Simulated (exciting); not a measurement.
**Energy of Cd along an even scaling of the cell**

System: Cd (Fm-3m, 1 atom in the cell).
Method: Kohn-Sham DFT of a periodic cell, PBEsol, all-electron LAPW+lo, shipped species files, no spin polarisation (exciting sodium).

The 7 runs differ only in the geometry, by an even scaling of the cell at fixed fractional positions. The structure derives from a Materials Project entry.

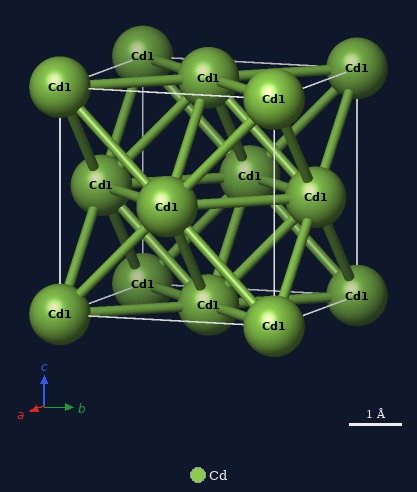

Figure 1. The structure of run 4 (ball-and-stick view of the cell 4 times as large as that of the calculation, set on its symmetry axes, seen slightly off an axis; atoms are numbered from 1 in the order of the input). An atom can appear more than once, as a periodic image.

**Input of run 4**
```
<input>
  <title>Cd</title>
  <structure speciespath="./" tshift="false">
    <crystal scale="1">
      <basevect>0.000000000000 4.191695530907 4.191695530907</basevect>
      <basevect>4.191695530907 0.000000000000 4.191695530907</basevect>
      <basevect>4.191695530907 4.191695530907 0.000000000000</basevect>
    </crystal>
    <species speciesfile="Cd.xml" rmt="2.3">
      <atom coord="0.000000000000 0.000000000000 0.000000000000"/>
    </species>
  </structure>
  <groundstate do="fromscratch" ngridk="10 10 10" rgkmax="9" gmaxvr="14" lmaxapw="10" lmaxmat="10" lmaxvr="8" xctype="GGA_PBE_SOL" stype="Fermi Dirac" swidth="0.00183747" nempty="8" ValenceRelativity="iora*" epsengy="1e-05" epspot="1e-05" maxscl="60" tforce="true" outputlevel="normal"/>
</input>
```

Command:
```bash
OMP_NUM_THREADS=1 exciting_smp
```

Lattice vectors (Å) and fractional positions of run 4:
```
   0.000000    2.218150    2.218150
   2.218150    0.000000    2.218150
   2.218150    2.218150    0.000000
Cd  0.000000  0.000000  0.000000
```

Run 6 has the same physical settings and fractional positions; its lattice vectors (Å) are:
```
   0.000000    2.247339    2.247339
   2.247339    0.000000    2.247339
   2.247339    2.247339    0.000000
```

**Results, with one run withheld**

| run | volume per atom (Å³) | free energy per atom, from the lowest run given (meV) |
| --- | --- | --- |
| 1 | 20.518 | 2.39 |
| 2 | 20.954 | 0.00 |
| 3 | 21.391 | 2.03 |
| 4 | 21.827 | 5.72 |
| 5 | 22.264 | 12.68 |
| 6 | 22.701 | ? |
| 7 | 23.137 | 32.10 |

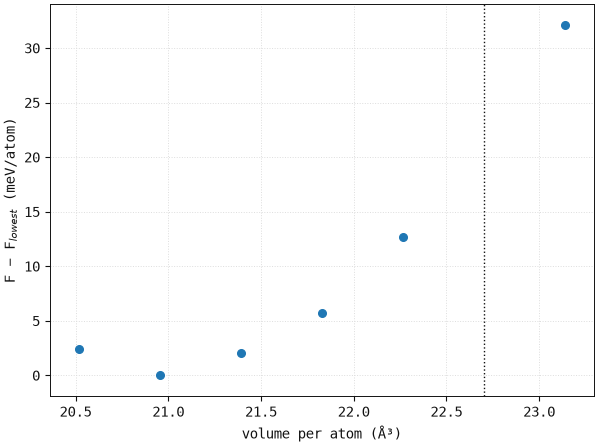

Figure 2. Free energy per atom of the runs given; the dotted line marks run 6.

What should run 6 give?

A cubic polynomial in V^(−2/3) (the Birch–Murnaghan form), fitted to the 6 runs given, misses them by at most 0.38 meV per atom. With x = V^(−2/3) − 0.12872 Å⁻², it reads F = 3.9017 − 2637.2 x + 4.6507e+05 x² + 5.0364e+06 x³ (meV per atom). At run 6 it gives 21.51 meV per atom, and the run itself gives 21.00. The fit has its minimum at 20.986 Å³ per atom, where V d²F/dV² gives 59.3 GPa: the bulk modulus at this level, since symmetry fixes the shape and the positions.

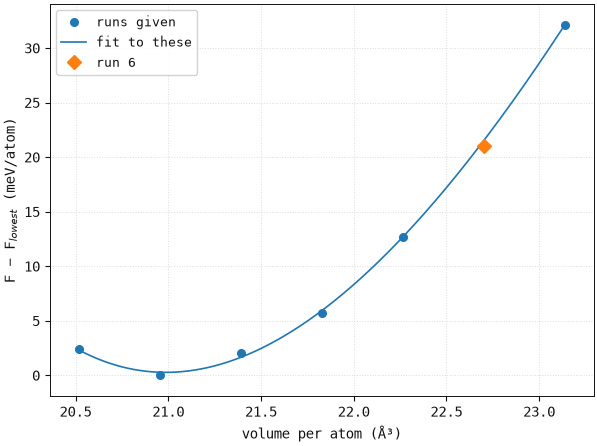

Figure 3. The fit and the withheld run.

**Some lines of the output (run 6)**
```
[...]
 DOS at Fermi energy (states/Ha/cell)       :        11.09597622
 Absolute change in total energy   (target) :  0.626041E-03  ( 0.100000E-04)
 Total energy                               :     -5593.43325327
 Fermi energy                               :         0.24207932
 DOS at Fermi energy (states/Ha/cell)       :        11.09598640
 Absolute change in total energy   (target) :  0.144752E-04  ( 0.100000E-04)
 Total energy                               :     -5593.43325774
 Fermi energy                               :         0.24207933
 DOS at Fermi energy (states/Ha/cell)       :        11.09597549
 Absolute change in total energy   (target) :  0.447108E-05  ( 0.100000E-04)
 Total energy                               :     -5593.43325775
 DOS at Fermi energy (states/Ha/cell)       :        11.09597589
 Absolute change in total energy   (target) :  0.811724E-08  ( 0.100000E-04)
 DOS at Fermi energy (states/Ha/cell)       :        11.09597591
```

Wall-clock times: PBEsol equation of state (6 runs), 18 to 20 s each; PBEsol single point, 19 s. They ran on one thread of Arm Neoverse V2. This isn't a like-for-like benchmark. The hosts were shared with other jobs.
